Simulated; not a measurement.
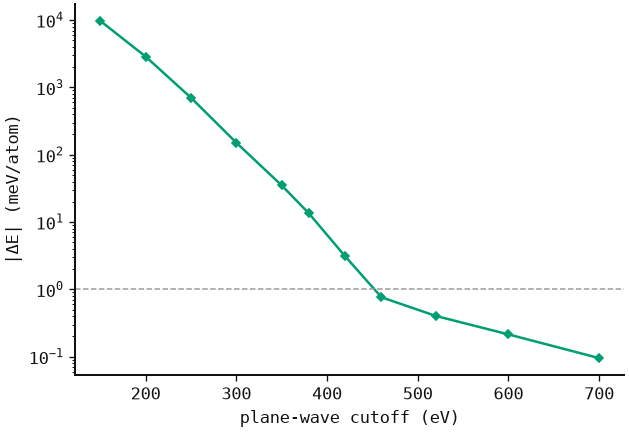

One cell, run at 12 values of the plane-wave cutoff (density cutoff scaled with it).
Al3GaN4 (Pm, 8 atoms in the cell); the program, DFT PBE, scalar-relativistic, plane waves, PAW; 6×8×4 k-mesh, Gaussian smearing of 0.02 eV.
ΔE is the free energy less its value at the largest setting, 850 eV.
Dashed lines or grey bands mark the tolerance: 1 meV/atom.
Values: 150 eV, 200 eV, 250 eV, 300 eV, 350 eV, 380 eV, 420 eV, 460 eV, 520 eV, 600 eV, 700 eV and 850 eV.

**From which setting is the free energy converged to 1 meV/atom?**

The free energy is within 1 meV/atom of the largest setting's value from 460 eV on. It is off by 9700 meV/atom at 150 eV, 150 meV/atom at 300 eV and 3.1 meV/atom at 420 eV (always above it). The smaller bases give higher energies, which fall towards the limit as the basis grows.

Cost: 12 timed runs behind this (PBE single point; inputs of 8 atoms) took 14 to 97 s of wall time each (median 29 s), on 2 threads of Intel Xeon at 2.5 GHz (Skylake/Cascade Lake). The hosts were shared with other jobs. The program was a development build.
